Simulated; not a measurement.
This input was run:

```yaml
crystal:
  lattice: { a: 5.754, b: 5.754, c: 10.295, alpha: 90.0, beta: 90.0, gamma: 90.0 }
  space_group: 122
  reduce_to_primitive: true
  atoms:
    - { symbol: Ag, wyckoff: "4a", position: [0.0, 0.5, 0.25] }
    - { symbol: Ga, wyckoff: "4b", position: [0.5, 0.0, 0.25] }
    - { symbol: S, wyckoff: "8d", position: [0.25, 0.804, 0.375] }
hamiltonian:
  xc: pbe
  pseudopotentials: { kind: paw, partial_waves: polarizable }
  hubbard: { sites: [{ species: Ag, l: d, u_eff: 4.0 }] }
kpoints:
  mp_grid: { grid: [7, 7, 7] }
scf:
  occupations: { method: tetrahedron }
  n_extra_bands: 20
output:
  forces: true
  stress: true
  dos: { projected: false, de: 0.05, nscf_kmesh: { grid: [11, 11, 11] } }
```

System: chalcopyrite-type GaAgS$_{2}$, space group I-42d (No. 122), 8 atoms in the primitive cell.

Level of theory: PBE, Ag d U = 4 eV, built-in PAW polarizable, no spin polarisation, no spin-orbit coupling, 7×7×7 k mesh in the self-consistent step, 420 eV cutoff, tetrahedron occupations.

What will the density of states look like?

There is a gap; over the k points computed it is 1.73 eV. Within the window shown, the tallest peak of the filled states lies 4.1 eV under the valence-band top, at about 25 states per eV and cell.

The density of states comes from the program's own step for it, whose mesh and broadening can differ from those of the self-consistent step. Odd divisions of the mesh miss points on the zone boundary, where band edges often lie, so the gap on the mesh can be too wide. The cell is at 5 GPa in this functional.

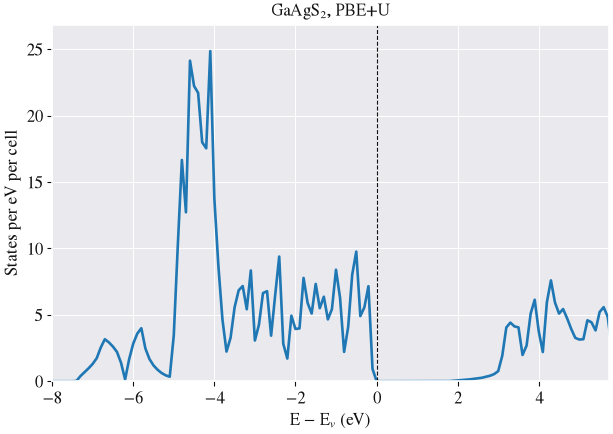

Density of states. Energies are counted from the top of the valence band.

The run behind this (8 atoms in its input) needed 33 s on 4 threads of Arm Neoverse V1. The command was `dft run input.yaml --threads 4 --pin off --max-ram 10240MiB --backend cpu --events-out ev --progress --plain --runs-dir out`. The host was shared with other jobs. The program was a development build.
